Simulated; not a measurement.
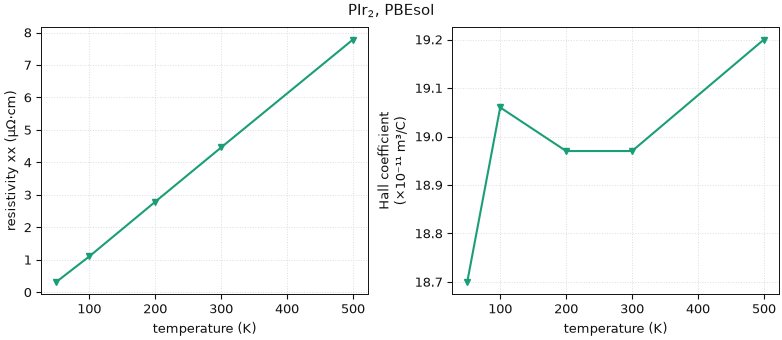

Plotted: resistivity xx and Hall coefficient against temperature for PIr₂, space group Fm-3m (No. 225).

Cell as given: a = 3.912 Å, b = 3.912 Å, c = 3.912 Å, α = 60.00°, β = 60.00°, γ = 60.00°; 3 atoms.

Method: plane-wave density functional theory, PAW datasets, Methfessel-Paxton smearing 0.2 eV: resistivity and Hall coefficient from the Boltzmann equation with scattering by harmonic phonons alone, displaced supercell. Level: PBEsol, no spin polarisation.

PAW set soft_2; wave cutoff 420 eV; k mesh 10×10×10; supercell (2, 2, 2); fine mesh 20×20×20.

The resistivity zz equals the resistivity xx.

> How does the resistivity xx vary with temperature?

It rises from 0.318 μΩ·cm at temperature 50 K to 7.784 μΩ·cm at 500 K.

> What does the Hall coefficient do across the range?

It goes from 18.70 ×10⁻¹¹ m³/C at temperature 50 K to 19.20 ×10⁻¹¹ m³/C at 500 K, not monotonically.

> What does the calculation give for the transport lambda xx?

0.233.

Limits of the calculation: no spin-orbit coupling, which matters for these elements; not converged in the fine mesh; small supercell, couplings not converged in it.

The PBEsol phonon run behind this took 2.2 min of wall time on 8 threads of Arm Neoverse V1, with a peak memory of 3.3 GiB. The command was `dft run input.yaml --threads 8 --pin off --max-ram 15360MiB --backend cpu --events-out ev --progress --plain --runs-dir out`. The host was shared, so the time is rough. The program was a development build.
